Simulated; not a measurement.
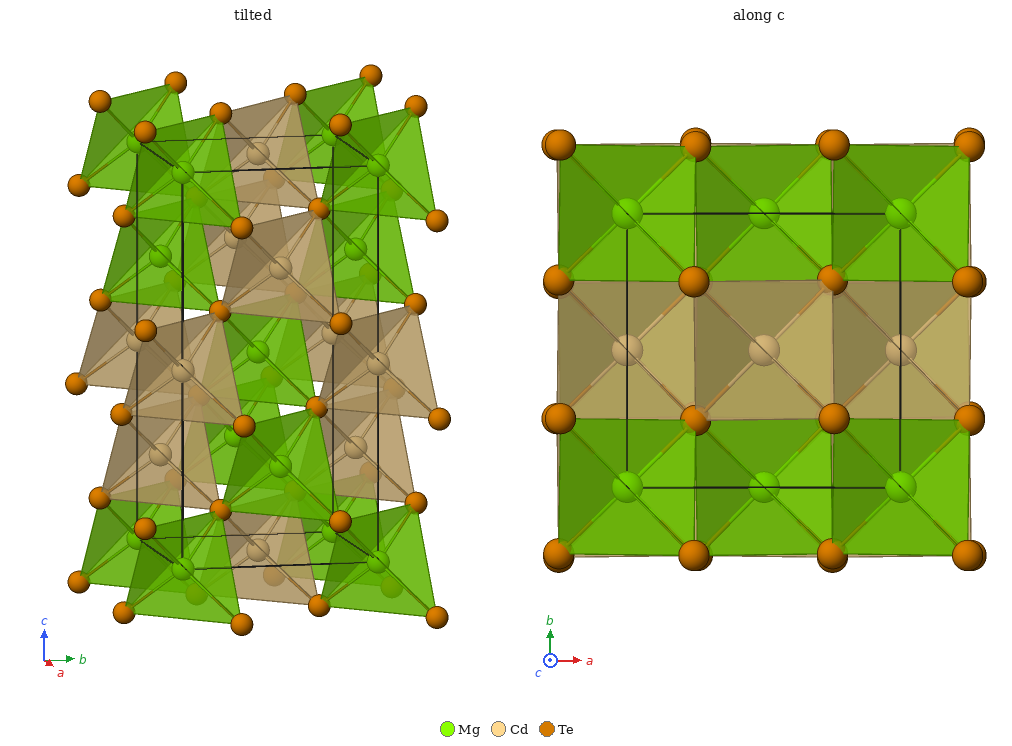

This polyhedral model is shown slightly off an axis and along the c axis. The conventional unit cell is drawn as a box. A few atoms beyond the faces are included. Cell: a = 6.56 Å, b = 6.56 Å, c = 13.15 Å, α = 90.00°, β = 90.00°, γ = 90.00°.

Source of the structure: a structure listed in the Materials Project. Earlier steps of the study, as a rule a relaxation of our own, may have changed the cell and positions, so they can lie some per cent off the listed ones. The program was used for an electronic-structure calculation on it.

Question: Describe the crystal.

Answer: It has the composition MgCdTe$_{2}$. Its lattice is body-centred tetragonal, its space group I-42d (No. 122). Among the common structure types it is chalcopyrite. Atoms per cell: 16 (4 Mg, 4 Cd, 8 Te). The polyhedra are CdTe4 tetrahedra and MgTe4 tetrahedra; they share corners. Mg is linked to four Te in a tetrahedral arrangement at about 2.8 Å. The neighbours of Cd are four Te in a tetrahedral arrangement at about 2.9 Å. About every Te there are two Mg and two Cd in a tetrahedral arrangement (about 2.8 Å to Mg, 2.9 Å to Cd).

Run with an electronic-structure code, DFT PBE, scalar-relativistic, plane waves, PAW and these settings: a kinetic-energy cutoff of 420 eV, k-points about 0.23 Å⁻¹ apart, Gaussian smearing of 0.02 eV, no spin polarisation.

Question: What does the calculation say: metal or gapped?

Answer: A semiconductor at this level, with a gap of 1.45 eV, direct.

Question: What does a Bader analysis give?

Answer: Mg +1.53 e; Cd +0.54 e; Te -1.03 e.

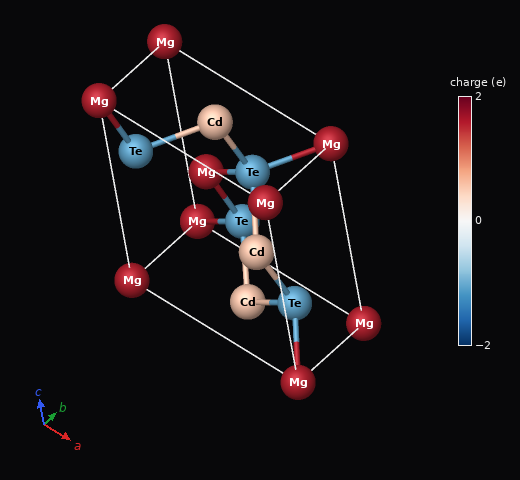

The atoms coloured by those charges. The run's cell of 8 atoms is drawn in a reduced setting, so axes and origin can differ from the first picture.

Question: Are forces and stress small enough to call this relaxed?

Answer: Yes. All forces vanish to within 0.01 eV/Å. The pressure is 0.0 GPa, close to zero.

Run time: a run of the PBE single point behind this (8 atoms in its input) took 6.2 min of wall time on one thread of Intel Xeon Platinum 8375C (Ice Lake), with a peak memory of 1.8 GiB. Launch command: `dft run input.yaml --threads 1 --pin off --max-ram 2560MiB --backend cpu --events-out ev --progress --plain --runs-dir out`. The host was shared, and the program was a development build.
